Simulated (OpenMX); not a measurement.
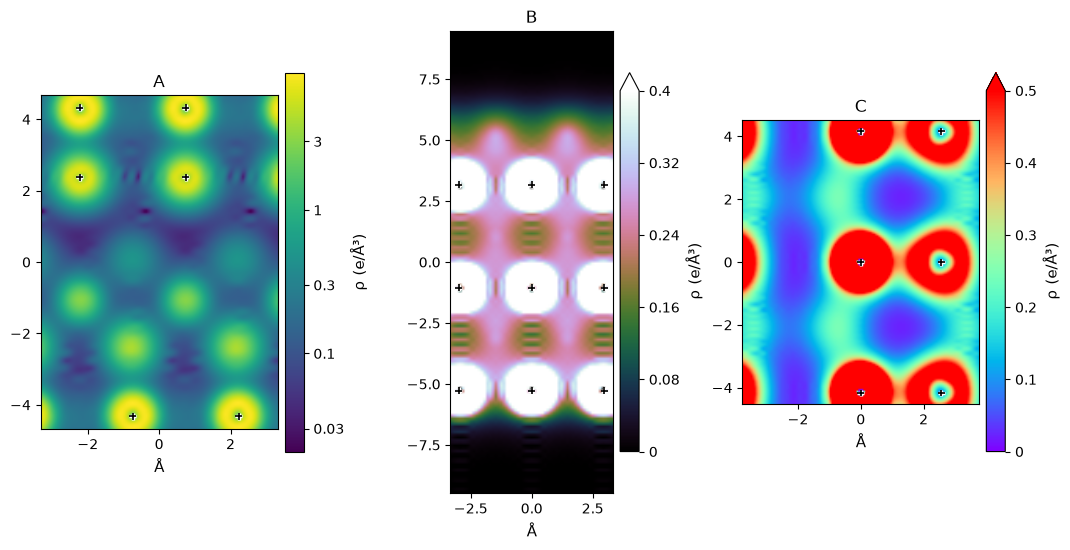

The valence pseudo-density of 3 systems, each on a plane through atoms (crosses mark nuclei in the plane).

Level of theory: OpenMX 3.8.5, Kohn-Sham DFT of a periodic cell, PBE, OpenMX 2013 PBE set.

System 1: Ta (slab), the (010) plane of the calculation cell, a cut from vacuum to vacuum. Not relaxed (largest force component 0.9 eV/Å).

```
CELL_PARAMETERS angstrom
2.98399 0.00000 0.00000
0.00000 2.98399 0.00000
0.00000 0.00000 25.55000
ATOMIC_POSITIONS crystal
Ta 0.50000 0.50000 0.29354
Ta 0.00000 0.00000 0.37613
Ta 0.50000 0.50000 0.45871
Ta 0.00000 0.00000 0.54129
Ta 0.50000 0.50000 0.62387
Ta 0.00000 0.00000 0.70646
```

System 2: InP, the (11̄0) plane of the conventional cell. Space group P6₃mc; a structure from a database of computed crystals, not necessarily the ambient phase; computed pressure about 3 GPa in this cell.

```cif
data_structure
_symmetry_space_group_name_H-M 'P 1'
_symmetry_Int_Tables_number 1
_cell_length_a 4.1681
_cell_length_b 4.1681
_cell_length_c 6.8400
_cell_angle_alpha 90.000
_cell_angle_beta 90.000
_cell_angle_gamma 120.000
_cell_volume 102.91
loop_
_atom_site_label
_atom_site_type_symbol
_atom_site_fract_x
_atom_site_fract_y
_atom_site_fract_z
_atom_site_occupancy
In1 In 0.33333 0.66667 0.00020 1
In2 In 0.66667 0.33333 0.50020 1
P1 P 0.33333 0.66667 0.37480 1
P2 P 0.66667 0.33333 0.87480 1
```

System 3: TiO2, the (011̄) plane of the conventional cell. Space group P1; a structure from a database of computed crystals, not necessarily the ambient phase; changed on purpose from its base cell (atoms moved at random by about 0.05 A); not relaxed (largest force 1.2 eV/Å); computed pressure about 5 GPa in this cell.

Match each panel to its system.

Answer. Panel A is system 3, TiO2: the plane holds Ti and O. Ti–O (1.95 Å): ρ at the midpoint is about 0.69 e/Å³. Panel B is system 1, Ta: the plane holds Ta. Ta–Ta (2.98 Å): ρ is about 0.22 e/Å³ halfway. Panel C is system 2, InP: the plane holds In and P. In–P (2.56 Å): ρ at the midpoint is about 0.41 e/Å³.

Timing: 3 timed runs behind this (PBE single point; inputs of 4 to 9 atoms) took 1.9 to 8.5 min of wall time each, on one thread of Arm Neoverse V1 or Arm Neoverse V2. Launch command of the longest: `openmx Ta.dat -nt 1 > Ta.std`. The hosts were shared, so the times are rough.
